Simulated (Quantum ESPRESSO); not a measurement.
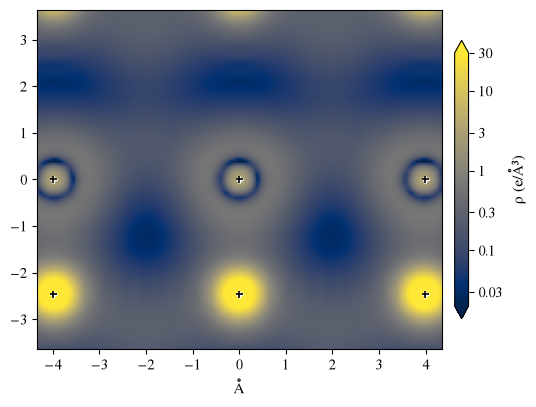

The valence electron density on a plane through atoms (crosses mark nuclei in the plane).

Method: Kohn-Sham DFT of a periodic cell, PBEsol, GBRV 1.5 PBEsol in Quantum ESPRESSO 7.5.

Candidates:
A. GaAs, a = 3.99 Å, b = 3.99 Å, c = 6.59 Å, α = 90.00°, β = 90.00°, γ = 120.00°. Space group P6₃mc; a structure from a database of computed crystals, not necessarily the ambient phase.
B. BN, a = 3.63 Å, b = 3.63 Å, c = 3.63 Å, α = 90.00°, β = 90.00°, γ = 90.00°. Space group F-43m; a structure from a database of computed crystals, not necessarily the ambient phase; computed pressure about −6 GPa in this cell.
C. Ta, a = 3.30 Å, b = 3.30 Å, c = 3.30 Å, α = 90.00°, β = 90.00°, γ = 90.00°. Space group Im-3m; computed pressure about −4 GPa in this cell.

**Which system is this?**

Candidate A: GaAs on the (100) plane of the conventional cell, which holds As and Ga. Ga–As (2.46 Å): the density is about 0.47 e/Å³ at the midpoint.

Run times: 3 timed runs behind this (PBEsol single point) needed 8.7 s to 2.1 min of wall time each, on 2 MPI ranks of Arm Neoverse V1 or Intel Xeon Platinum 8175M (Skylake/Cascade Lake). The hosts were shared, so the times are rough.
